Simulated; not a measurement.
**Run report: P, geometry relaxation**

System: P (Cmce, 4 atoms in the cell).
Method: DFT r2SCAN, scalar-relativistic, plane waves, PAW, no spin polarisation.

The structure derives from an entry of the Crystallography Open Database. Figures and captions count atoms from 1; the log counts them from 0 in places.

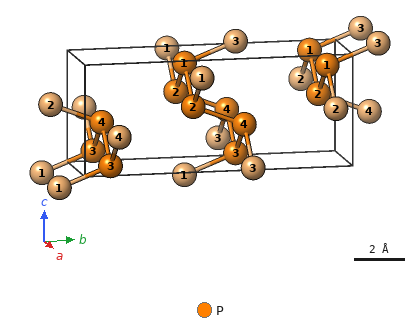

*The structure as given in the input (ball-and-stick view of the cell 2 times as large as that of the calculation, set on its symmetry axes, seen slightly off an axis; neighbours outside the cell are drawn fainter; atoms are numbered from 1 in the order of the input).*

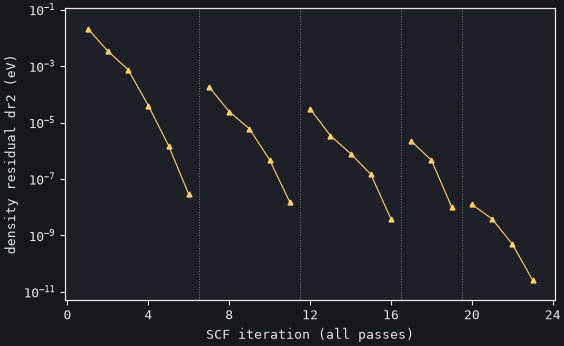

*Convergence of the self-consistent field: density residual dr2 against the SCF iteration. The dotted lines part the SCF passes of the relaxation: geometry steps, rejected trials and re-solves on a re-selected basis.*

The 5 passes take 3 to 6 iterations each, 23 in all.

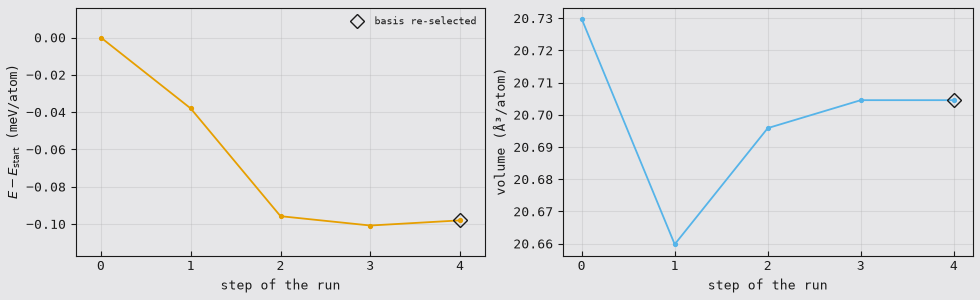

*Progress of the relaxation, step by step (the first geometry is step 0 here and step 1 in the log).*

Over 3 geometry steps the energy falls by 0.1 meV per atom. The largest force component goes from 0.027 to 0.0011 eV/Å. Pressure: −0.10 GPa at the start and 0.00 GPa at the end. The atoms keep their places relative to the cell (all moves are under 0.005 Å). Cell: a 3.306 → 3.300 Å (−0.2 %), b 10.998 → 11.020 Å (+0.2 %), c 4.561 → 4.555 Å (−0.1 %). Volume −0.1 %. The space group stays Cmce (No. 64). A last SCF at the same geometry on a re-selected plane-wave basis shifts the energy by +0.0 meV per atom.

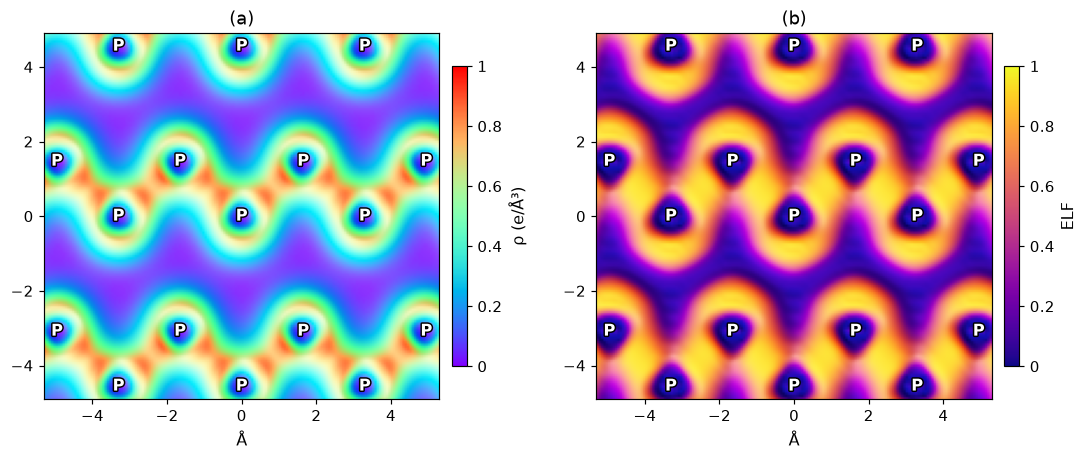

*(a) valence pseudo-density; (b) electron localisation function on the (010) plane of the conventional cell.*

Atoms in the plane: P. Away from the nuclei the density in this plane falls to 0.04 e/Å³ at its lowest. In a PAW calculation such maps are meaningful between the atoms, not at the nuclei.

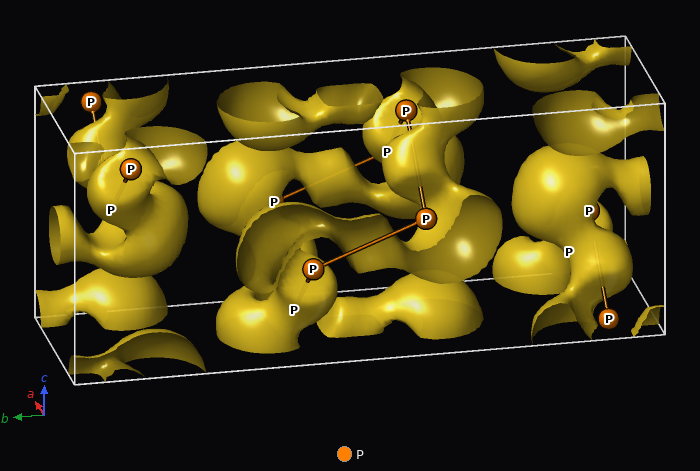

*Isosurface of the electron localisation function at 0.75 (yellow), seen at an oblique angle. Only the valence region is drawn (cores and ρ < 0.01 e/Å³ removed). Sticks mark near contacts. The outline is the cell set on symmetry axes.*

The ELF exceeds this value in sheets that run through the cell in two directions, counted in one cell of 8 atoms. 

The input and output of the run follow.

### Input
```yaml
crystal:
  lattice:
    - [1.6530087253, -5.4990761868, 0.0]
    - [1.6530087253, 5.4990761868, 0.0]
    - [0.0, 0.0, 4.5610123031]
  atoms:
    - { symbol: P, position: [0.0953934753, 0.9046065247, 0.9113265893] }
    - { symbol: P, position: [0.5953934753, 0.4046065247, 0.5886734107] }
    - { symbol: P, position: [0.9046065247, 0.0953934753, 0.0886734107] }
    - { symbol: P, position: [0.4046065247, 0.5953934753, 0.4113265893] }
basis:
  ecutwfc: 500
kpoints:
  mp_grid: { grid: [12, 12, 8] }
hamiltonian:
  xc: r2scan
scf:
  occupations: { method: gaussian, width: 0.01 }
output:
  forces: true
  stress: true
  eigenvalues: true
  write_density: true
  write_potential: true
  elf: true
  volumetric_format: npy
relax:
  adjacent_minimum: "off"
  f_tol: 0.005
  max_steps: 80
  cell: { stress_tol: 0.05 }
```

Run as:
```bash
dft run input.yaml --threads 1 --pin off --max-ram 2560MiB --backend cpu --events-out ev --progress --plain --runs-dir out
```

### The program's output
```
Engine: dft, x86_64-unknown-linux-gnu
Pseudopotentials: kind: paw
Pseudopotential: P, paw, valence charge 5, recommended cutoff 500 eV (meta_gga), P.paw
Functional definition: r2SCAN
  parameter k0 = 0.174
  parameter k1 = 0.065
  parameter a1 = 4.9479
  exchange = r2scan_x(k0 = k0, k1 = k1, a1 = a1)
  correlation = r2scan_c
Crystal: 4 atoms, lattice volume = 82.919 Å³
Basis set: ecut = 500 eV, 2107 PW (Γ), exchange–correlation on 180×180×144 points (64 copies of the dense FFT grid, shifted against one another)
Bands: 14, of which v1, the nominal top of the filled ones, is band 10 counted from 1 (9 counted from 0)
Symmetry: 8 space group operations
Space group: Cmce (ITA 64), of the structure as read, at distance tolerance 4.4e-5 Å
k-points: 215 of 1152
Non-local potential: P, projectors of the file, l = 0: 2, l = 1: 2, l = 2: 2
PAW form: soft (Blöchl's): semilocal exchange-correlation on the pseudo side does not see the compensation charge
PAW frozen core: P, regenerated for the run's functional (the file was generated under x = pbe(κ = 0.804, μ = 0.2195149727645171), c = pbe(β = 0.06672455060314922))
PAW one-centre angular grid: P, 302 points (default); XC on 160 Gauss nodes
Initial density: superposition of atomic densities (neutral atoms: chi_scale 0, normalization atom), corrected by the library's trained network
Initial wavefunctions: pseudopotential atomic-orbital guess
Functional: x = r2scan, c = r2scan; τ floored in thin density (d = 2e-4 eV/Å³)
SCF iter   1: F=—  HF=-3036.628707 eV  |F-HF|=—  |Δ(HF+E_count)|=         —  Δρ=4.62e-3  dr2=2.14e-2  dr2_τ=3.22e-2  ethr=1.77e-3  ⟨swp⟩=8.0  Hψ=23136  notcnv=0
preconditioner: auto → none  [insulator: Δε(μ)=0.262 eV  Ē_g=9.429 eV  σ=0.010 eV  W_gap=1.00  n_scr=12 (ndim 8)  ℏωp=18.2 eV  f_vac=0.000  D(μ)=0.00/eV (n_scr^D=0)  ε∞_Penn≈4.7]
SCF iter   2: F=—  HF=-3036.657769 eV  |F-HF|=—  |Δ(HF+E_count)|=   2.91e-2  Δρ=2.23e-3  dr2=3.37e-3  dr2_τ=1.21e-4  ethr=1.07e-4  ⟨swp⟩=3.7  Hψ=8757  notcnv=0
SCF iter   3: F=—  HF=-3036.657666 eV  |F-HF|=—  |Δ(HF+E_count)|=   1.03e-4  Δρ=1.07e-3  dr2=7.47e-4  dr2_τ=2.09e-5  ethr=1.69e-5  ⟨swp⟩=3.0  Hψ=5971  notcnv=0
SCF iter   4: F=—  HF=-3036.657672 eV  |F-HF|=—  |Δ(HF+E_count)|=   6.03e-6  Δρ=2.56e-4  dr2=3.96e-5  dr2_τ=1.66e-6  ethr=3.73e-6  ⟨swp⟩=2.1  Hψ=5418  notcnv=0
SCF iter   5: F=—  HF=-3036.657696 eV  |F-HF|=—  |Δ(HF+E_count)|=   2.33e-5  Δρ=4.92e-5  dr2=1.52e-6  dr2_τ=5.74e-8  ethr=1.98e-7  ⟨swp⟩=2.7  Hψ=6127  notcnv=0
SCF iter   6: F=-3036.657697 eV  HF=-3036.657697 eV  |F-HF|=2.04e-8  |Δ(HF+E_count)|=   9.61e-7  Δρ=6.84e-6  dr2=2.84e-8  dr2_τ=1.05e-9  ethr=5.00e-10  ⟨swp⟩=11.3  Hψ=29541  notcnv=0
SCF 1 converged in 6 iterations: F = -3036.657697 eV  dr2 = 2.84e-8
  greatest PAW one-centre occupation: 0.806 electrons in one spin orbital (limit 2), on the P atom at site 3 (counted from 0), in its partial waves of l = 0
relax step   1: F+E_penalty+E_count = -3036.65769657 eV  Δ(F+E_penalty+E_count) = +0.000e0 eV  max|allowed force component| = 2.679e-2 eV/Å  Δτ_max = 0.0000 Å  P = -0.101 GPa  Ω = 82.919 Å³  (6 SCF iters, dr2 threshold 1.00e-7 eV, accepted)
Crystal: 4 atoms, lattice volume = 82.639 Å³
Initial density: handed on by an earlier stage of this run
Initial wavefunctions: those handed on with the density
iter 1 solved again at ethr=9.13e-7 eV; its pass at ethr=3.10e-3 eV (dr2=1.83e-4 eV) is discarded
SCF iter   1: F=—  HF=-3036.657693 eV  |F-HF|=—  |Δ(HF+E_count)|=         —  Δρ=4.31e-4  dr2=1.85e-4  dr2_τ=4.57e-5  ethr=9.13e-7  ⟨swp⟩=3.0  Hψ=25536  notcnv=0
preconditioner: auto → none  [insulator: Δε(μ)=0.241 eV  Ē_g=9.439 eV  σ=0.010 eV  W_gap=1.00  n_scr=12 (ndim 8)  ℏωp=18.3 eV  f_vac=0.000  D(μ)=0.00/eV (n_scr^D=0)  ε∞_Penn≈4.7]
SCF iter   2: F=—  HF=-3036.657847 eV  |F-HF|=—  |Δ(HF+E_count)|=   1.53e-4  Δρ=1.87e-4  dr2=2.42e-5  dr2_τ=4.20e-7  ethr=9.13e-7  ⟨swp⟩=2.1  Hψ=5615  notcnv=0
SCF iter   3: F=—  HF=-3036.657849 eV  |F-HF|=—  |Δ(HF+E_count)|=   1.99e-6  Δρ=7.90e-5  dr2=6.00e-6  dr2_τ=1.03e-7  ethr=1.21e-7  ⟨swp⟩=2.2  Hψ=4738  notcnv=0
SCF iter   4: F=—  HF=-3036.657849 eV  |F-HF|=—  |Δ(HF+E_count)|=   1.10e-9  Δρ=2.52e-5  dr2=4.70e-7  dr2_τ=1.19e-8  ethr=3.00e-8  ⟨swp⟩=2.1  Hψ=4608  notcnv=0
SCF iter   5: F=-3036.657849 eV  HF=-3036.657849 eV  |F-HF|=1.39e-8  |Δ(HF+E_count)|=   1.18e-7  Δρ=6.24e-6  dr2=1.48e-8  dr2_τ=2.98e-10  ethr=2.00e-9  ⟨swp⟩=12.1  Hψ=26524  notcnv=0
SCF 2 converged in 5 iterations: F = -3036.657849 eV  dr2 = 1.48e-8
  greatest PAW one-centre occupation: 0.806 electrons in one spin orbital (limit 2), on the P atom at site 2 (counted from 0), in its partial waves of l = 0
relax step   2: F+E_penalty+E_count = -3036.65784881 eV  Δ(F+E_penalty+E_count) = -1.522e-4 eV  max|allowed force component| = 4.317e-2 eV/Å  Δτ_max = 0.0032 Å  P = +0.072 GPa  Ω = 82.639 Å³  energy of the carried Pulay correction = +2.766e-5 eV  (5 SCF iters, dr2 threshold 4.00e-7 eV, accepted)
Crystal: 4 atoms, lattice volume = 82.784 Å³
iter 1 solved again at ethr=1.72e-7 eV; its pass at ethr=3.10e-3 eV (dr2=3.43e-5 eV) is discarded
SCF iter   1: F=—  HF=-3036.658045 eV  |F-HF|=—  |Δ(HF+E_count)|=         —  Δρ=1.74e-4  dr2=3.06e-5  dr2_τ=1.07e-5  ethr=1.72e-7  ⟨swp⟩=3.9  Hψ=25595  notcnv=0
preconditioner: auto → none  [insulator: Δε(μ)=0.251 eV  Ē_g=9.435 eV  σ=0.010 eV  W_gap=1.00  n_scr=12 (ndim 8)  ℏωp=18.3 eV  f_vac=0.000  D(μ)=0.00/eV (n_scr^D=0)  ε∞_Penn≈4.7]
SCF iter   2: F=—  HF=-3036.658079 eV  |F-HF|=—  |Δ(HF+E_count)|=   3.43e-5  Δρ=7.72e-5  dr2=3.45e-6  dr2_τ=8.10e-8  ethr=1.53e-7  ⟨swp⟩=2.1  Hψ=4765  notcnv=0
SCF iter   3: F=—  HF=-3036.658080 eV  |F-HF|=—  |Δ(HF+E_count)|=   9.83e-7  Δρ=3.13e-5  dr2=7.94e-7  dr2_τ=1.53e-8  ethr=1.72e-8  ⟨swp⟩=2.2  Hψ=4685  notcnv=0
SCF iter   4: F=—  HF=-3036.658080 eV  |F-HF|=—  |Δ(HF+E_count)|=   9.73e-8  Δρ=1.20e-5  dr2=1.47e-7  dr2_τ=2.82e-9  ethr=3.97e-9  ⟨swp⟩=2.2  Hψ=4859  notcnv=0
SCF iter   5: F=-3036.658080 eV  HF=-3036.658080 eV  |F-HF|=9.47e-10  |Δ(HF+E_count)|=   4.80e-9  Δρ=2.62e-6  dr2=3.80e-9  dr2_τ=4.47e-11  ethr=6.67e-10  ⟨swp⟩=11.4  Hψ=24571  notcnv=0
SCF 3 converged in 5 iterations: F = -3036.658080 eV  dr2 = 3.80e-9
relax step   3: F+E_penalty+E_count = -3036.65808022 eV  Δ(F+E_penalty+E_count) = -2.314e-4 eV  max|allowed force component| = 1.396e-2 eV/Å  Δτ_max = 0.0016 Å  P = -0.004 GPa  Ω = 82.784 Å³  energy of the carried Pulay correction = +1.339e-5 eV  (5 SCF iters, dr2 threshold 1.33e-7 eV, accepted)
Crystal: 4 atoms, lattice volume = 82.818 Å³
iter 1 solved again at ethr=7.17e-9 eV; its pass at ethr=3.10e-3 eV (dr2=1.43e-6 eV) is discarded
SCF iter   1: F=—  HF=-3036.658097 eV  |F-HF|=—  |Δ(HF+E_count)|=         —  Δρ=6.11e-5  dr2=2.17e-6  dr2_τ=2.21e-6  ethr=7.17e-9  ⟨swp⟩=3.8  Hψ=25849  notcnv=0
preconditioner: auto → none  [insulator: Δε(μ)=0.244 eV  Ē_g=9.436 eV  σ=0.010 eV  W_gap=1.00  n_scr=12 (ndim 8)  ℏωp=18.2 eV  f_vac=0.000  D(μ)=0.00/eV (n_scr^D=0)  ε∞_Penn≈4.7]
SCF iter   2: F=—  HF=-3036.658100 eV  |F-HF|=—  |Δ(HF+E_count)|=   3.26e-6  Δρ=3.01e-5  dr2=4.63e-7  dr2_τ=5.53e-9  ethr=7.17e-9  ⟨swp⟩=2.0  Hψ=5156  notcnv=0
SCF iter   3: F=-3036.658100 eV  HF=-3036.658100 eV  |F-HF|=3.16e-9  |Δ(HF+E_count)|=   3.91e-8  Δρ=2.81e-6  dr2=1.02e-8  dr2_τ=2.75e-10  ethr=6.89e-11  ⟨swp⟩=9.7  Hψ=26127  notcnv=0
SCF 4 converged in 3 iterations: F = -3036.658100 eV  dr2 = 1.02e-8
relax step   4: F+E_penalty+E_count = -3036.65810021 eV  Δ(F+E_penalty+E_count) = -1.999e-5 eV  max|allowed force component| = 1.083e-3 eV/Å  Δτ_max = 0.0005 Å  P = -0.003 GPa  Ω = 82.818 Å³  energy of the carried Pulay correction = +9.967e-6 eV  (3 SCF iters, dr2 threshold 1.38e-8 eV, accepted)
Initial wavefunctions: pseudopotential atomic-orbital guess (no wavefunctions were taken with the density)
iter 1 solved again at ethr=1.14e-6 eV; its pass at ethr=3.10e-3 eV (dr2=2.28e-4 eV) is discarded
SCF iter   1: F=—  HF=-3036.658080 eV  |F-HF|=—  |Δ(HF+E_count)|=         —  Δρ=3.72e-6  dr2=1.25e-8  dr2_τ=1.64e-9  ethr=1.14e-6  ⟨swp⟩=4.0  Hψ=32780  notcnv=0
eigensolver tolerance schedule: the retry pair's looser diagonalisation over-reported the residual by 18211.00 of it (diagonalisation noise at an unbounded share of the residual, at the tolerance the schedule requests for it); recorded, not acted on — ethr = c·dr2/N_el stays at c = 1.0e-1
SCF iter   2: F=—  HF=-3036.658089 eV  |F-HF|=—  |Δ(HF+E_count)|=   9.08e-6  Δρ=2.10e-6  dr2=3.84e-9  dr2_τ=2.14e-10  ethr=6.27e-11  ⟨swp⟩=4.3  Hψ=8323  notcnv=0
SCF iter   3: F=—  HF=-3036.658089 eV  |F-HF|=—  |Δ(HF+E_count)|=  2.85e-10  Δρ=1.25e-6  dr2=4.90e-10  dr2_τ=6.64e-11  ethr=1.92e-11  ⟨swp⟩=2.0  Hψ=4450  notcnv=0
SCF iter   4: F=-3036.658089 eV  HF=-3036.658089 eV  |F-HF|=1.00e-11  |Δ(HF+E_count)|=  9.60e-10  Δρ=2.11e-7  dr2=2.64e-11  dr2_τ=4.88e-12  ethr=1.00e-12  ⟨swp⟩=7.3  Hψ=21596  notcnv=0
SCF 5 converged in 4 iterations: F = -3036.658089 eV  dr2 = 2.64e-11
relax step   5: F+E_penalty+E_count = -3036.65808885 eV  Δ(F+E_penalty+E_count) = +1.136e-5 eV  max|allowed force component| = 1.117e-3 eV/Å  Δτ_max = 0.0000 Å  P = -0.003 GPa  Ω = 82.818 Å³  stress off target by 8.85e-3 GPa  SCF on the basis re-selected at this cell (its energy is not comparable with the rows above)  (4 SCF iters)
basis re-selected at this cell: Δ(F+E_penalty+E_count) = +1.136e-5 eV, ΔP = -0.000 GPa vs the last step (what re-selecting the basis moved, of the pressure what is left beyond the Pulay correction that the steps carried, after the strain that the cell walked since its last selection, with what the two solves' SCF thresholds leave and, on support functions, any second-order correction that the steps lacked; it is no measure of the basis error at this ecutwfc). This SCF's stress stands 8.85e-3 GPa from its target on what of the cell is left free (relax.cell.stress_tol is 5.00e-2 GPa) and its largest allowed force component is 1.12e-3 eV/Å (relax.f_tol is 5.00e-3 eV/Å): within both
SCF converged after 4 iterations
Free energy (F): -3036.658089 eV
Harris-Foulkes:  -3036.658089 eV  (|F-HF|=1.00e-11)
Internal energy: -3036.658089 eV  (E = F + TS)
E sigma→0 (E₀):  -3036.658089 eV
Fermi energy:    6.743075 eV
--- Per-component energies (eV) ---
  E_band       = -9.941587
  E_kinetic    = 279.272920
  E_local      = -345.352768  (includes V_loc(G=0)·N_el)
  E_nonlocal   = 133.177886
  E_hartree    = 100.849898
  E_xc         = -232.576152
  E_vxc        = -259.465032  (∫ρ·V_xc dr)
  E_paw        = -2303.040252  (= ΣΔE_a)
  E_vpaw       = -31.347192  (= ΣTr[D̂ρ^β])
  E_aug_tail   = 0.000002  (compensation charges beyond the density's cutoff)
  E_vtau       = 12.072778  (kinetic-family band-sum trace: ∫τ·v_τ [+ j·A + Jᵃ·Aᵃ] dr)
  E_ewald      = -668.626253
  E_core_change = -0.363369  (= ΣΔE_core)
  E_smearing   = -0.000000  (= −TS)
  E_closure    = -0.000000  (closes the sum)
  Σ components = -3036.658089   (vs F -3036.658089, Δ=0.00e0)
--- Forces (eV/Å), atoms counted from 1 ---
  atom   1  P      0.00000000     0.00034051    -0.00111717
  atom   2  P      0.00000000     0.00034051     0.00111717
  atom   3  P      0.00000000    -0.00034051     0.00111717
  atom   4  P      0.00000000    -0.00034051    -0.00111717
  max |Σ_I F_I| component: 2.17e-19 eV/Å
--- Stress (GPa, compression-positive) ---
       -0.008849       0.000000       0.000000
        0.000000      -0.001125       0.000000
        0.000000       0.000000      -0.000505
  P = ⅓ Tr σ = -0.0035 GPa (-0.035 kbar)
--- Band table (eV; the first three rows and the last of 215) ---
  k-point 0: bands = ["-9.9030", "-7.0524", "-3.5973", "-0.4028", "1.5104", "1.5622", "2.3666", "3.7602", "3.9370", "5.3980", "7.3219", "7.8937", "8.7799", "9.6105"]
  k-point 1: bands = ["-9.8200", "-7.1899", "-3.5870", "-0.5647", "1.2744", "1.8920", "2.4279", "3.8909", "4.2792", "4.8140", "7.8008", "8.1338", "8.6551", "9.5219"]
  k-point 2: bands = ["-9.5755", "-7.5739", "-3.4684", "-1.1183", "1.1943", "2.6044", "2.7401", "3.7463", "3.8377", "5.1557", "8.1128", "8.3301", "9.1667", "9.3892"]
  k-point 214: bands = ["-8.6223", "-8.6223", "-3.0716", "-3.0716", "3.1681", "3.1681", "3.6846", "3.6846", "4.5952", "4.5952", "8.2720", "8.2720", "9.4538", "9.4538"]
--- Relaxed structure (4 steps of the walk, 4 accepted, 1 SCFs on fresh bases) ---
  F+E_penalty+E_count = -3036.65808885 eV   max|allowed force component| = 1.117e-3 eV/Å   (the final SCF, on the basis selected at the relaxed cell)
  cell:  # Å, volume = 82.8183 Å³
    - [1.6498005289966309, -5.509954639298485, 0.0]
    - [1.6498005289966309, 5.509954639298485, 0.0]
    - [0.0, 0.0, 4.555296876588101]
  atoms:
    - { symbol: P, position: [0.09542821278692398, 0.9045717872130761, 0.9115553304647633] }
    - { symbol: P, position: [0.595428212786924, 0.40457178721307596, 0.5884446695352366] }
    - { symbol: P, position: [0.9045717872130761, 0.09542821278692398, 0.08844466953523647] }
    - { symbol: P, position: [0.40457178721307596, 0.595428212786924, 0.4115553304647635] }
```

### Trajectory as extended XYZ (Å, eV, eV/Å), 5 frames, from step=1 to step=5
```
4
Lattice="1.6530 -5.4991 0.0000 1.6530 5.4991 0.0000 0.0000 0.0000 4.5610" Properties=species:S:1:pos:R:3:forces:R:3 step=1 energy=-3036.65770 pressure_GPa=-0.10
P     1.6530    4.4499    4.1566    0.0000  -0.0268  -0.0121
P     1.6530   -1.0492    2.6849    0.0000  -0.0268   0.0121
P     1.6530   -4.4499    0.4044    0.0000   0.0268   0.0121
P     1.6530    1.0492    1.8761    0.0000   0.0268  -0.0121
4
Lattice="1.6475 -5.5064 0.0000 1.6475 5.5064 0.0000 0.0000 0.0000 4.5548" Properties=species:S:1:pos:R:3:forces:R:3 step=2 energy=-3036.65785 pressure_GPa=0.07
P     1.6475    4.4550    4.1540    0.0000  -0.0124  -0.0432
P     1.6475   -1.0514    2.6782    0.0000  -0.0124   0.0432
P     1.6475   -4.4550    0.4008    0.0000   0.0124   0.0432
P     1.6475    1.0514    1.8766    0.0000   0.0124  -0.0432
4
Lattice="1.6500 -5.5075 0.0000 1.6500 5.5075 0.0000 0.0000 0.0000 4.5550" Properties=species:S:1:pos:R:3:forces:R:3 step=3 energy=-3036.65808 pressure_GPa=-0.00
P     1.6500    4.4563    4.1526    0.0000  -0.0079  -0.0140
P     1.6500   -1.0512    2.6798    0.0000  -0.0079   0.0140
P     1.6500   -4.4563    0.4024    0.0000   0.0079   0.0140
P     1.6500    1.0512    1.8751    0.0000   0.0079  -0.0140
4
Lattice="1.6498 -5.5100 0.0000 1.6498 5.5100 0.0000 0.0000 0.0000 4.5553" Properties=species:S:1:pos:R:3:forces:R:3 step=4 energy=-3036.65810 pressure_GPa=-0.00
P     1.6498    4.4583    4.1524    0.0000   0.0003  -0.0011
P     1.6498   -1.0516    2.6805    0.0000   0.0003   0.0011
P     1.6498   -4.4583    0.4029    0.0000  -0.0003   0.0011
P     1.6498    1.0516    1.8748    0.0000  -0.0003  -0.0011
4
Lattice="1.6498 -5.5100 0.0000 1.6498 5.5100 0.0000 0.0000 0.0000 4.5553" Properties=species:S:1:pos:R:3:forces:R:3 step=5 energy=-3036.65809 pressure_GPa=-0.00
P     1.6498    4.4583    4.1524    0.0000   0.0003  -0.0011
P     1.6498   -1.0516    2.6805    0.0000   0.0003   0.0011
P     1.6498   -4.4583    0.4029    0.0000  -0.0003   0.0011
P     1.6498    1.0516    1.8748    0.0000  -0.0003  -0.0011
```

### Key numbers

| quantity | value |
| --- | --- |
| outcome | converged |
| space group (tolerance 0.01 Å) | Cmce (64) |
| electrons treated | 20 |
| free energy | −3036.6581 eV |
| Fermi energy | 6.743 eV |
| gap on the k-point mesh | 0.24 eV |
| pressure | 0.00 GPa |
| final volume | 82.82 Å³ |
| largest force (length of the vector) at the end | 0.001 eV/Å |
| final cell | a = 5.752 Å, b = 5.752 Å, c = 4.555 Å, α = 90.00°, β = 90.00°, γ = 146.66° |
| hardware | 1 thread of AMD EPYC (Zen 3), 32 GiB of memory available, shared host |
| wall time | 2 min |
| peak memory | 0.96 GiB |
